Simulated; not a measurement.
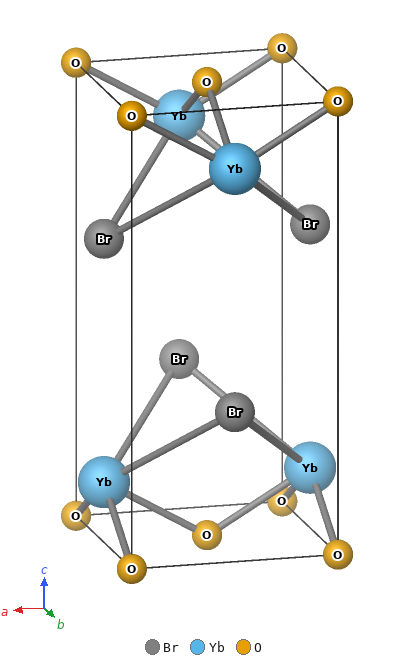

The image is a ball-and-stick drawing of a crystal, viewed from a general direction. The parallelepiped is the conventional unit cell.

Read off the composition.

YbBrO. The cell holds 2 Yb, 2 Br, 2 O, counting shared atoms by their share.

What kind of lattice is this?

Primitive tetragonal.

What is the Hermann-Mauguin symbol of the space group?

P4/nmm (No. 129), with Br on 2c, Yb on 2c and O on 2a.

To which structure type does it belong?

PbFCl type.

What is the topology of the bonding, in broad terms?

The contacts within bonding distance build YbBrO layers parallel to (001).

Where the cell comes from: a structure as deposited in the Crystallography Open Database, scaled to 98.1 % of the listed volume. No relaxation was applied. It went into a calculation with the program.

At this level of theory the cell isn't at rest (forces up to 0.7 eV/Å), so its distances can differ from those at equilibrium, the more so the softer the solid.

Run time: the run behind this (6 atoms in its input) took 56 s of wall time on one thread (processor not recorded). The program was a development build.
